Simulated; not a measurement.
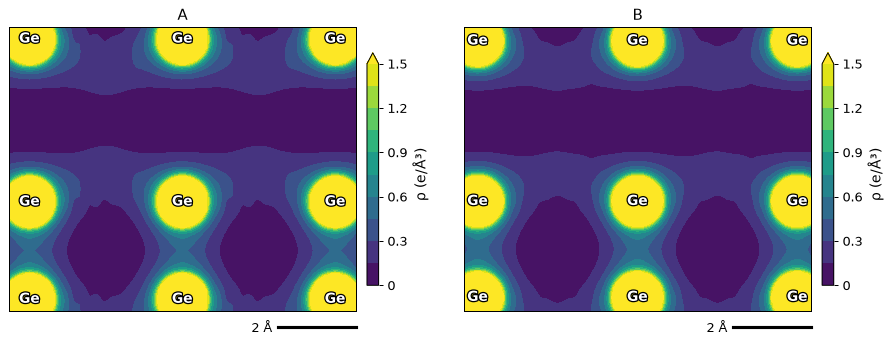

Ge. The valence pseudo-density of two cells that differ in size and shape, on the (010) plane of each (indices in the axes of the calculation cell), at one length scale and on one colour scale; one has 22.5 and the other 24.2 Å³ an atom.

Space group P6₃/mmc; a cell that goes back to a database of computed crystals (as listed there, or changed since), not necessarily the ambient phase.

All numbers below come from DFT r2SCAN, scalar-relativistic, plane waves, PAW.

The larger cell:

```
Ge
1.0
     4.11552    0.00000    0.00000
    -2.05776    3.56414    0.00000
     0.00000    0.00000    6.60271
Ge
4
Direct
  0.66667 0.33333 0.06298
  0.33333 0.66667 0.56298
  0.66667 0.33333 0.43702
  0.33333 0.66667 0.93702
```

The smaller cell: a = 3.936 Å, b = 3.936 Å, c = 6.702 Å, α = 90.00°, β = 90.00°, γ = 120.00°.

### Which is the denser cell? Describe the effect of the change.

Panel A is the smaller cell, by 7 % in volume. From the larger cell to the smaller, one Ge–Ge contact goes from 2.47 to 2.51 Å, and the density at its midpoint from 0.49 to 0.46 e/Å³; the pressure goes from −3.5 to 1.3 GPa.

Run times: of two timed runs behind this (r2SCAN single point; inputs of 4 atoms), the shorter needed 8 s of wall time and the longer 8.8 s, on 2 threads of Intel Xeon 6975P-C (Granite Rapids). Launch command: `dft run input.yaml --threads 2 --pin off --max-ram 5120MiB --backend cpu --events-out ev --progress --plain --runs-dir out`. The hosts were shared, and the program was a development build.
